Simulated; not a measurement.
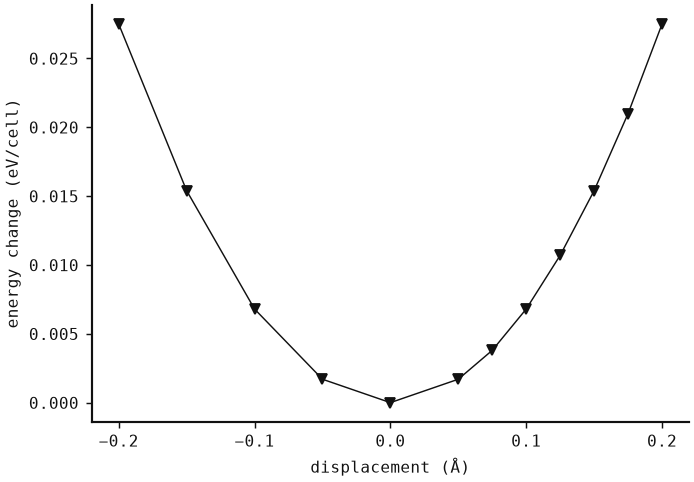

Plotted: energy change against displacement for RbBr, space group Fm-3m (No. 225).

Structure:
```xyz
2
Lattice="0.0000 3.4275 3.4275 3.4275 0.0000 3.4275 3.4275 3.4275 0.0000" Properties=species:S:1:pos:R:3 pbc="T T T"
Rb    0.0000    0.0000    0.0000
Br    3.4275    3.4275    3.4275
```

Calculation: all atoms of one element of a crystal moved along a line, all else fixed, by plane-wave density functional theory with PAW datasets, free energies less that of the undisturbed cell, pressure positive in compression; scalar-relativistic. Level: r2SCAN, no spin polarisation.

wave cutoff 500 eV; k mesh 6×6×6; occupations Gaussian; smearing width 0.05 eV; k shift (0, 0, 0) (mesh steps); start as given; moved element Br; direction (0, −0.7071, −0.7071) (Cartesian unit vector).

The points at displacement −0.15, −0.05, 0.1 and 0.2 follow from computed ones by symmetry.

From this curve and the settings, what does the calculation give for the force along the direction (sum over moved atoms), pressure and gap on the k mesh at the same points?

The force along the direction (sum over moved atoms) falls from 0.2785 eV/Å at displacement −0.200 Å to −0.2785 eV/Å at 0.200 Å, and changes sign near 0.000 Å. The pressure goes from 0.676 GPa at displacement −0.200 Å to 0.676 GPa at 0.200 Å, not monotonically, with a low of 0.468 GPa at 0.000 Å. The gap on the k mesh stays open and runs from 4.979 eV at displacement −0.200 Å to 4.979 eV at 0.200 Å, with its least value, 4.969 eV, at 0.000 Å.

```json
{"displacement (Å)": "-0.200", "force along the direction (sum over moved atoms) (eV/Å)": "0.2785", "pressure (GPa)": "0.676", "gap on the k mesh (eV)": "4.979"}
{"displacement (Å)": "-0.150", "force along the direction (sum over moved atoms) (eV/Å)": "0.2066", "pressure (GPa)": "0.585", "gap on the k mesh (eV)": "4.975"}
{"displacement (Å)": "-0.100", "force along the direction (sum over moved atoms) (eV/Å)": "0.1366", "pressure (GPa)": "0.520", "gap on the k mesh (eV)": "4.972"}
{"displacement (Å)": "-0.050", "force along the direction (sum over moved atoms) (eV/Å)": "0.0680", "pressure (GPa)": "0.481", "gap on the k mesh (eV)": "4.970"}
{"displacement (Å)": "0.000", "force along the direction (sum over moved atoms) (eV/Å)": "0.0000", "pressure (GPa)": "0.468", "gap on the k mesh (eV)": "4.969"}
{"displacement (Å)": "0.050", "force along the direction (sum over moved atoms) (eV/Å)": "-0.0680", "pressure (GPa)": "0.481", "gap on the k mesh (eV)": "4.970"}
{"displacement (Å)": "0.075", "force along the direction (sum over moved atoms) (eV/Å)": "-0.1022", "pressure (GPa)": "0.497", "gap on the k mesh (eV)": "4.970"}
{"displacement (Å)": "0.100", "force along the direction (sum over moved atoms) (eV/Å)": "-0.1366", "pressure (GPa)": "0.520", "gap on the k mesh (eV)": "4.972"}
{"displacement (Å)": "0.125", "force along the direction (sum over moved atoms) (eV/Å)": "-0.1714", "pressure (GPa)": "0.549", "gap on the k mesh (eV)": "4.973"}
{"displacement (Å)": "0.150", "force along the direction (sum over moved atoms) (eV/Å)": "-0.2066", "pressure (GPa)": "0.585", "gap on the k mesh (eV)": "4.975"}
{"displacement (Å)": "0.175", "force along the direction (sum over moved atoms) (eV/Å)": "-0.2423", "pressure (GPa)": "0.627", "gap on the k mesh (eV)": "4.977"}
{"displacement (Å)": "0.200", "force along the direction (sum over moved atoms) (eV/Å)": "-0.2785", "pressure (GPa)": "0.676", "gap on the k mesh (eV)": "4.979"}
```

Caveats: reference crystal is not relaxed.

Time and hardware: 8 of the runs behind this (r2SCAN single point; inputs of 2 atoms) needed 4.5 to 13 s of wall time each (median 11 s), on one thread (processor not recorded). Launch command: `dft run input.yaml --threads 1 --pin off --max-ram 1228MiB --backend cpu --events-out ev --progress --plain --runs-dir out`. The program was a development build.
